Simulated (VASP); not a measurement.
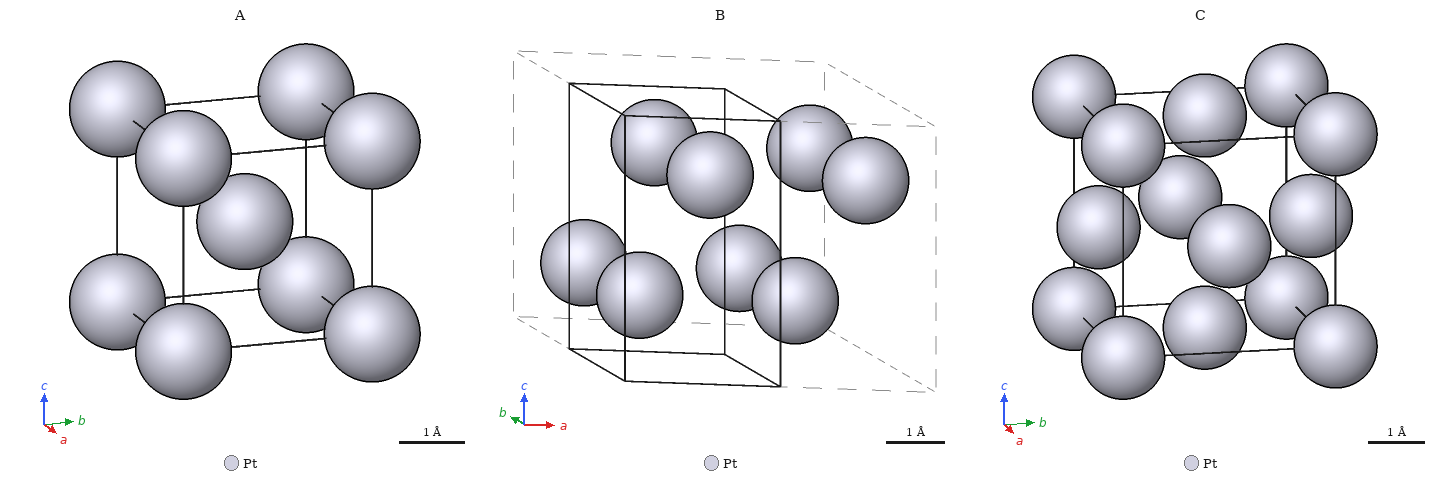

Three structures of Pt, each relaxed (cell and atoms) at zero pressure; conventional cells in solid outline, small ones repeated, each panel with its own scale. Alike in all runs: VASP 6.6.1; functional PBEsol; VASP's PAW PBE potentials, release 64 (Pt); cutoff 300 eV; occupations gaussian, width 0.1 eV; no spin polarisation; no spin-orbit coupling.

Name the structure in each panel.

Answer. A: body-centred cubic (W type), Im-3m; B: hexagonal close-packed (Mg type), P6₃/mmc; C: face-centred cubic (Cu type), Fm-3m.

Rank them by energy, lowest first.

Answer. C, then B (+62 meV/atom) and A (+104 meV/atom), static energies at zero smearing.

Collect the results in a table.

Answer.
| panel | space group | E − E(lowest) (meV/atom) | volume (Å³/atom) |
| --- | --- | --- | --- |
| C | Fm-3m | 0 | 15.0 |
| B | P6₃/mmc | 62 | 15.1 |
| A | Im-3m | 104 | 15.1 |

The starts are database entries or structure types tried for this composition, and the most stable form need not be among them.

Caveat: spin-orbit coupling is left out, which matters for Pt, if less for volumes and forces than for levels.

Run times: 3 timed runs behind this (PBEsol cell relaxation) needed 12 to 57 s of wall time each, on one MPI rank of various AMD EPYC and Intel Xeon processors. Launch command: `mpirun -np 1 vasp_std > vasp.out`. The hosts were shared with other jobs.
